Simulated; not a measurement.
A periodic structure is given below.

```cif
data_structure
_symmetry_space_group_name_H-M 'P 1'
_symmetry_Int_Tables_number 1
_cell_length_a 3.3056
_cell_length_b 3.3056
_cell_length_c 3.3056
_cell_angle_alpha 90.000
_cell_angle_beta 90.000
_cell_angle_gamma 90.000
_cell_volume 36.12
loop_
_atom_site_label
_atom_site_type_symbol
_atom_site_fract_x
_atom_site_fract_y
_atom_site_fract_z
_atom_site_occupancy
Hf1 Hf 0.00000 0.00000 0.00000 1
Pd1 Pd 0.50000 0.50000 0.50000 1
```

Q: What would you see if this were drawn?

A: Composition: HfPd. The lattice is primitive cubic and the space group Pm-3m (No. 221). It adopts the structure known as caesium chloride (CsCl, B2) type. With Z = 1, the cell contains 1 Hf, 1 Pd. The Hf atoms are each bonded to eight Pd in a cubic arrangement at 2.86 Å. Pd is linked to eight Hf in a cubic arrangement at 2.86 Å. Not all metal-metal contacts are counted. The bonds build a three-dimensional framework.

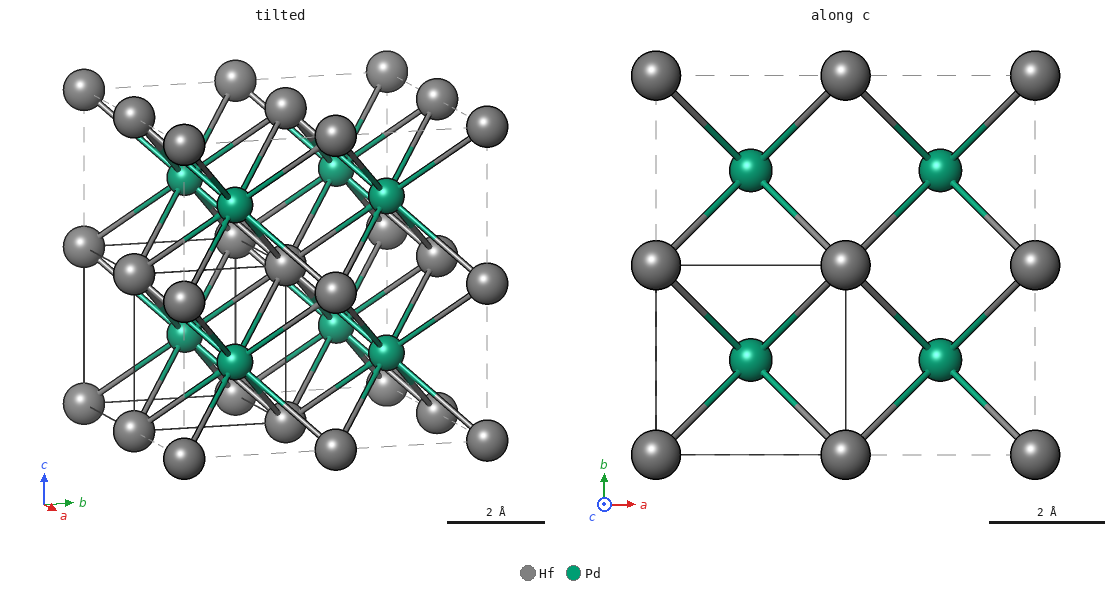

This ball-and-stick model is shown slightly off an axis and along the c axis. A block of 2×2×2 cells is shown, with one conventional unit cell in solid outline.

The model was built from a structure listed in the Materials Project. Earlier steps of the study may have refined or changed the cell and positions. A calculation with the program used it as input.

The run behind this (2 atoms in its input) took 53 s (wall time) on one thread of Arm Neoverse V1, with a peak memory of 0.56 GiB. Launch command: `dft run input.yaml --threads 1 --pin off --max-ram 3072MiB --backend cpu --events-out ev --progress --plain --runs-dir out`. The host was shared, so the time is rough. The program was a development build.
